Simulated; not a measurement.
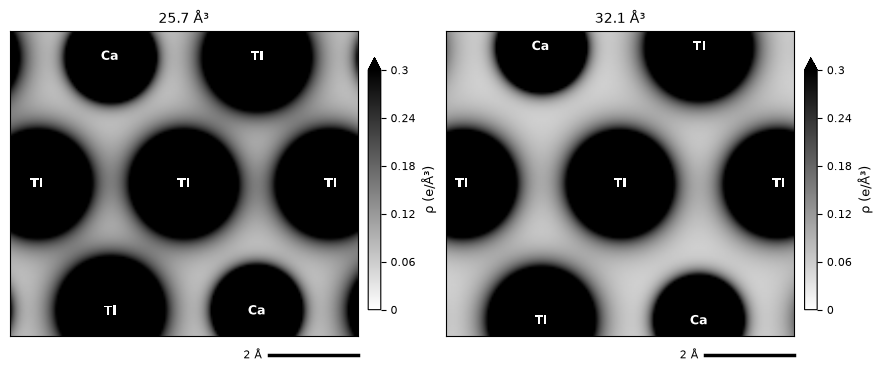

CaTl3. The valence pseudo-density of cells scaled evenly to different volumes (given per atom above each panel), on the (111) plane of each (indices in the axes of the cell below), at one length scale and on one colour scale.

Computed without spin polarisation.

Computed with an electronic-structure code, DFT PBE, scalar-relativistic, plane waves, PAW.

The largest cell:

```
Ca Tl
1.0
     5.04615    0.00000    0.00000
     0.00000    5.04615    0.00000
     0.00000    0.00000    5.04615
Ca Tl
1 3
Cartesian
  0.0000 0.0000 0.0000
  0.0000 2.5231 2.5231
  2.5231 0.0000 2.5231
  2.5231 2.5231 0.0000
```

| volume (Å³/atom) | Ca–Tl contact in the plane (Å) | ρ at its midpoint (e/Å³) | pressure (GPa) | 
| --- | --- | --- | --- |
| 25.70 | 3.312 | 0.113 | 5.5 | 
| 27.45 | 3.386 | ? | ? | 
| 32.12 | 3.568 | 0.080 | −2.3 | 

What values belong in the row with question marks?

Over the known rows ln ρ falls by 1.35 per Å of Ca–Tl distance (the line through the two), which gives 0.102 e/Å³ at 3.386 Å; the calculation gives 0.102 e/Å³. For the pressure, a straight line in volume between the neighbouring rows gives 3.4 GPa; the calculation gives 2.2, lower because pressure rises ever faster on compression.

Timing: 3 timed runs behind this (PBE single point; inputs of 4 atoms) needed 11 to 15 s of wall time each, on one thread of Arm Neoverse V1. Launch command: `dft run input.yaml --threads 1 --pin off --max-ram 2560MiB --backend cpu --events-out ev --progress --plain --runs-dir out`. The hosts were shared with other jobs. The program was a development build.
